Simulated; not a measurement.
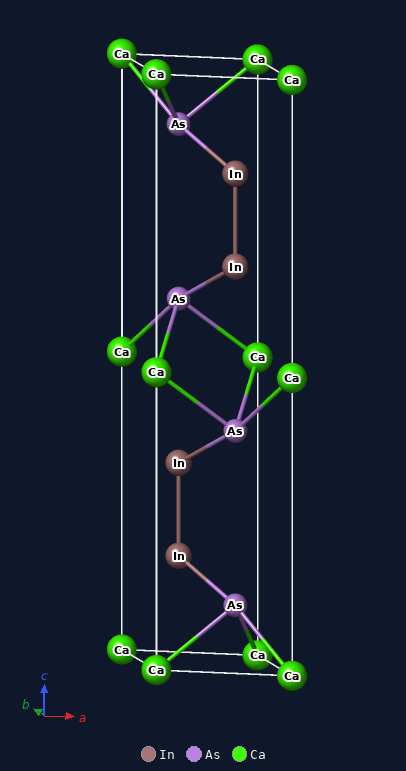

The structure above is drawn in ball-and-stick style and viewed slightly off an axis. The wireframe shows the simulation cell.

```yaml
crystal:
  lattice:
    - [4.11220, 0.00000, 0.00000]
    - [-2.05610, 3.56127, 0.00000]
    - [0.00000, 0.00000, 17.57215]
  atoms:
    - { symbol: In, position: [0.33333, 0.66667, 0.17198] }
    - { symbol: In, position: [0.66667, 0.33333, 0.67198] }
    - { symbol: In, position: [0.33333, 0.66667, 0.32802] }
    - { symbol: In, position: [0.66667, 0.33333, 0.82802] }
    - { symbol: As, position: [0.33333, 0.66667, 0.60362] }
    - { symbol: As, position: [0.66667, 0.33333, 0.10362] }
    - { symbol: As, position: [0.33333, 0.66667, 0.89638] }
    - { symbol: As, position: [0.66667, 0.33333, 0.39638] }
    - { symbol: Ca, position: [0.00000, 0.00000, 0.00000] }
    - { symbol: Ca, position: [0.00000, 0.00000, 0.50000] }
```

Method: DFT, PAW plane waves, PBE; plane-wave cutoff 420 eV, Brillouin-zone sampling on a 9×9×2 mesh, Fermi-Dirac smearing of 0.1 eV, no spin polarisation.

**State the Bader charges by element.**

Ca +1.37 e; In +0.52 e; As -1.21 e.

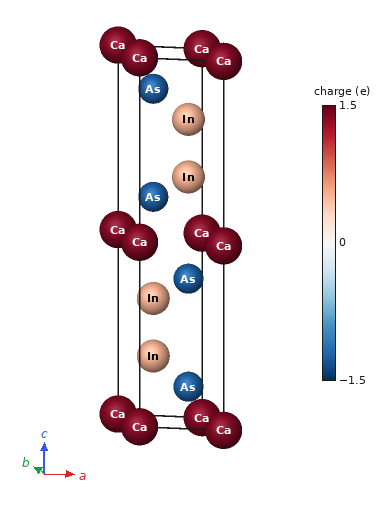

The atoms coloured by those charges.

This is a structure as deposited in the Crystallography Open Database, scaled to 97.4 % of the listed volume, not relaxed. It went into a calculation with the program.

At this level of theory the cell isn't at rest (compressed, at 4 GPa), so its distances can differ from those at equilibrium, the more so the softer the solid.

Time and hardware: the run behind this (10 atoms in its input) took 2.6 min on one thread (processor not recorded). The program was a development build.
